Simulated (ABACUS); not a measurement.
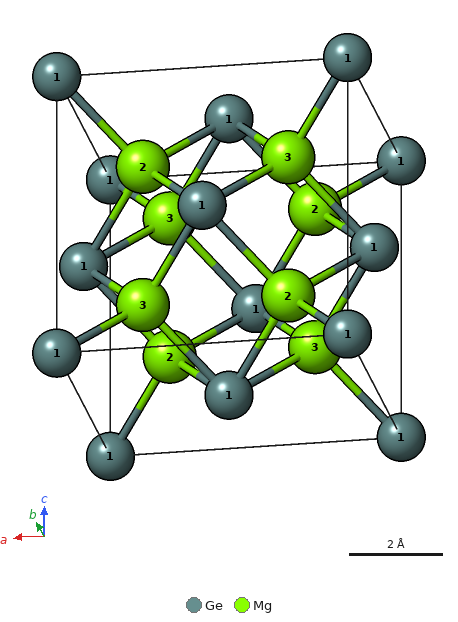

*The structure (ball-and-stick view of the cell 4 times as large as that of the calculation, set on its symmetry axes, seen at an oblique angle; atoms are numbered from 1 in the order of the input).*

Run report: Mg2Ge, band-structure run (part 1 of 2)

System: Mg2Ge (3 atoms in the cell).
Method: Kohn-Sham DFT of a periodic cell, AM05, PseudoDojo NC SR 0.4.1 PBE standard, no spin polarisation (ABACUS 3.10.1).

The structure derives from an entry of the Crystallography Open Database.

### The program's output
```
ABACUS v3.10.1

               Atomic-orbital Based Ab-initio Computation at UStc

 ------------------------------------------------------------------------------------

 READING GENERAL INFORMATION
                           global_out_dir = OUT.Mg2Ge/
                           global_in_card = INPUT
                               pseudo_dir = ./
                              orbital_dir =
                                    DSIZE = 4
                                    GSIZE = 1

 READING UNITCELL INFORMATION
                                    ntype = 2
                  lattice constant (Bohr) = 1.88973
              lattice constant (Angstrom) = 1

 READING ATOM TYPE 1
                               atom label = Ge
                      L=0, number of zeta = 1
                      L=1, number of zeta = 1
                      L=2, number of zeta = 1
             number of atom for this type = 1

 READING ATOM TYPE 2
                               atom label = Mg
                      L=0, number of zeta = 1
                      L=1, number of zeta = 1
                      L=2, number of zeta = 1
             number of atom for this type = 2

                        TOTAL ATOM NUMBER = 3
DIRECT COORDINATES
    atom                   x                   y                   z     mag                  vx                  vy                  vz
taud_Ge1            0.0000000000        0.0000000000        0.0000000000  0.0000        0.0000000000        0.0000000000        0.0000000000
taud_Mg1            0.7500000000        0.7500000000        0.7500000000  0.0000        0.0000000000        0.0000000000        0.0000000000
taud_Mg2            0.2500000000        0.2500000000        0.2500000000  0.0000        0.0000000000        0.0000000000        0.0000000000

                          Volume (Bohr^3) = 437.714
                             Volume (A^3) = 64.8624

 Lattice vectors: (Cartesian coordinate: in unit of a_0)
                   +0              +3.189              +3.189
               +3.189                  +0              +3.189
               +3.189              +3.189                  +0
 Reciprocal vectors: (Cartesian coordinate: in unit of 2 pi/a_0)
            -0.156789           +0.156789           +0.156789
            +0.156789           -0.156789           +0.156789
            +0.156789           +0.156789           -0.156789
 The esolver type has been set to : ksdft_pw

                PAO radial cut off (Bohr) = 10

 Read in pseudopotential file is Ge.upf
                     pseudopotential type = NC
          exchange-correlation functional = PBE
                 nonlocal core correction = 1
                        valence electrons = 14
                                     lmax = 2
                           number of zeta = 3
                     number of projectors = 6
                           L of projector = 0
                           L of projector = 0
                           L of projector = 1
                           L of projector = 1
                           L of projector = 2
                           L of projector = 2
 XC functional updated to : GGA_X_AM05+GGA_C_AM05
          exchange-correlation functional = GGA_X_AM05+GGA_C_AM05
                PAO radial cut off (Bohr) = 10

 Read in pseudopotential file is Mg.upf
                     pseudopotential type = NC
          exchange-correlation functional = PBE
                 nonlocal core correction = 0
                        valence electrons = 10
                                     lmax = 1
                           number of zeta = 3
                     number of projectors = 4
                           L of projector = 0
                           L of projector = 0
                           L of projector = 1
                           L of projector = 1
 XC functional updated to : GGA_X_AM05+GGA_C_AM05
          exchange-correlation functional = GGA_X_AM05+GGA_C_AM05
     initial pseudo atomic orbital number = 19

 SETUP THE ELECTRONS NUMBER
            electron number of element Ge = 14
      total electron number of element Ge = 14
            electron number of element Mg = 10
      total electron number of element Mg = 20
            AUTOSET number of electrons:  = 34
                           occupied bands = 17
                                   NBANDS = 27
                                   NLOCAL = 27

%%%%%%%%%%%%%%%%%%%%%%%%%%%%%%%%%%%%%%%%%%%%%%%%%%%%%%%%%%%%%%%%%%%%%%%%%%%%%%%%%%%%%%%%%%%%%%%%%%%%%%%%%%
 Warning: the number of valence electrons in pseudopotential > 4 for Ge: [Ar] 3d10 4s2 4p2
 Warning: the number of valence electrons in pseudopotential > 2 for Mg: [Ne] 3s2
 Pseudopotentials with additional electrons can yield (more) accurate outcomes, but may be less efficient.
 If you're confident that your chosen pseudopotential is appropriate, you can safely ignore this warning.
%%%%%%%%%%%%%%%%%%%%%%%%%%%%%%%%%%%%%%%%%%%%%%%%%%%%%%%%%%%%%%%%%%%%%%%%%%%%%%%%%%%%%%%%%%%%%%%%%%%%%%%%%%

 SETUP THE PLANE WAVE BASIS
 energy cutoff for charge/potential (unit:Ry) = 336
            fft grid for charge/potential = [ 50, 50, 50 ]
                        fft grid division = [ 1, 1, 1 ]
        big fft grid for charge/potential = [ 50, 50, 50 ]
                                     nbxx = 125000
                                     nrxx = 125000

 SETUP PLANE WAVES FOR CHARGE/POTENTIAL
                    number of plane waves = 45671
                         number of sticks = 1675

 PARALLEL PW FOR CHARGE/POTENTIAL
     PROC   COLUMNS(POT)             PW
        1           1675          45671
 --------------- sum -------------------
        1           1675          45671
                            number of |g| = 416
                                  max |g| = 30.3843
                                  min |g| = 0

----------- Double Check Mixing Parameters Begin ------------
mixing_type: broyden
mixing_beta: 0.7
mixing_gg0: 1
mixing_gg0_min: 0.1
mixing_ndim: 8
----------- Double Check Mixing Parameters End ------------

 LATTICE VECTORS: (CARTESIAN COORDINATE: IN UNIT OF A0)
                   +0              +3.189              +3.189
               +3.189                  +0              +3.189
               +3.189              +3.189                  +0
                       right hand lattice = 1
                                   NORM_A = 4.50993
                                   NORM_B = 4.50993
                                   NORM_C = 4.50993
                           ALPHA (DEGREE) = 60
                           BETA  (DEGREE) = 60
                           GAMMA (DEGREE) = 60

 The lattice vectors have been changed (STRU_SIMPLE.cif)

(for optimal symmetric configuration:)
                             BRAVAIS TYPE = 3
                     BRAVAIS LATTICE NAME = 03. Cubic F (face-centered)
                                    ibrav = 3
                                    IBRAV = 3
                                  BRAVAIS = FACE CENTERED CUBIC
                       LATTICE CONSTANT A = 6.378
Original cell was already a primitive cell.
                        ROTATION MATRICES = 48
              PURE POINT GROUP OPERATIONS = 48
                   SPACE GROUP OPERATIONS = 48
                              POINT GROUP = O_h
               POINT GROUP IN SPACE GROUP = O_h

 SETUP K-POINTS
                                    nspin = 1
                   Input type of k points = Monkhorst-Pack(Gamma)
                                   nkstot = 216
                       right hand lattice = 1
(for reciprocal lattice: )
                             BRAVAIS TYPE = 2
                     BRAVAIS LATTICE NAME = 02. Cubic I (body-centered)
                                    ibrav = 2
                       right hand lattice = 1
(for k-lattice: )
                             BRAVAIS TYPE = 2
                     BRAVAIS LATTICE NAME = 02. Cubic I (body-centered)
                                    ibrav = 2
                       right hand lattice = 1
                        ROTATION MATRICES = 48
                               nkstot_ibz = 16
K-POINTS REDUCTION ACCORDING TO SYMMETRY
     IBZ    DIRECT_X    DIRECT_Y    DIRECT_Z  WEIGHT  ibz2bz
       1  0.00000000  0.00000000  0.00000000  0.0046       0
       2  0.16666667  0.16666667  0.16666667  0.0370       1
       3  0.33333333  0.33333333  0.33333333  0.0370       2
       4  0.50000000  0.50000000  0.50000000  0.0185       3
       5  0.16666667  0.16666667  0.00000000  0.0278       7
       6  0.33333333  0.33333333  0.16666667  0.1111       8
       7  0.50000000  0.50000000  0.33333333  0.1111       9
       8  0.50000000  0.33333333  0.33333333  0.1111      10
       9  0.33333333  0.16666667  0.16666667  0.0556      11
      10  0.33333333  0.33333333  0.00000000  0.0278      14
      11  0.50000000  0.50000000  0.16666667  0.1111      15
      12 -0.33333333  0.33333333  0.33333333  0.0556      16
      13  0.50000000  0.50000000  0.00000000  0.0139      21
      14  0.50000000  0.33333333  0.16666667  0.1111      51
      15  0.50000000  0.33333333 -0.33333333  0.1111      52
      16  0.50000000  0.33333333 -0.16666667  0.0556      58

                               nkstot now = 16
[... K-POINTS DIRECT COORDINATES: 16 rows ...]

           k-point number in this process = 4
       minimum distributed K point number = 4
[... stars of the k points ...]

[... K-POINTS CARTESIAN COORDINATES: 4 rows ...]

[... K-POINTS DIRECT COORDINATES: 4 rows ...]

 SETUP PLANE WAVES FOR WAVE FUNCTIONS
     energy cutoff for wavefunc (unit:Ry) = 84
              fft grid for wave functions = [ 50, 50, 50 ]
                    number of plane waves = 6615
                         number of sticks = 463

 PARALLEL PW FOR WAVE FUNCTIONS
     PROC   COLUMNS(POT)             PW
        1            463           6615
 --------------- sum -------------------
        1            463           6615

 SETUP NONLOCAL PSEUDOPOTENTIALS IN PLANE WAVE BASIS
 Ge non-local projectors:
 projector 1 L=0
 projector 2 L=0
 projector 3 L=1
 projector 4 L=1
 projector 5 L=2
 projector 6 L=2
 Mg non-local projectors:
 projector 1 L=0
 projector 2 L=0
 projector 3 L=1
 projector 4 L=1
      TOTAL NUMBER OF NONLOCAL PROJECTORS = 34

 Init Non-Local PseudoPotential table :
 Init Non-Local-Pseudopotential done.

                                     npwx = 5769

 Make real space PAO into reciprocal space.
       max mesh points in Pseudopotential = 1001
     dq(describe PAO in reciprocal space) = 0.01
                                    max q = 1104

 number of pseudo atomic orbitals for Ge is 3
WARNING: norm of atomic wavefunction # 3 of atomic type Ge is 0.999795, renormalized

 number of pseudo atomic orbitals for Mg is 3
WARNING: norm of atomic wavefunction # 3 of atomic type Mg is 0.9998, renormalized

 -------------------------------------------
 SELF-CONSISTENT
 -------------------------------------------
                                 init_chg = atomic

 PW ALGORITHM --------------- ION=   1  ELEC=   1--------------------------------

 Notice: Threshold on eigenvalues was too large.
 hsover_error=0.34 > DRHO=0.117277
 Origin diag ethr = 0.01
 New diag ethr = 0.000344934

 Density error is 0.118009257728
                          Error Threshold = 0.000344933694204
----------------------------------------------------------
     Energy           Rydberg                 eV
----------------------------------------------------------
 E_KohnSham     -414.9004649896      -5645.0104267078
 E_Harris       -414.7962198330      -5643.5920985892
 E_Fermi        0.5068387966         6.8958956015
----------------------------------------------------------
```

Command: `OMP_NUM_THREADS=1 mpirun -np 4 abacus > log`.
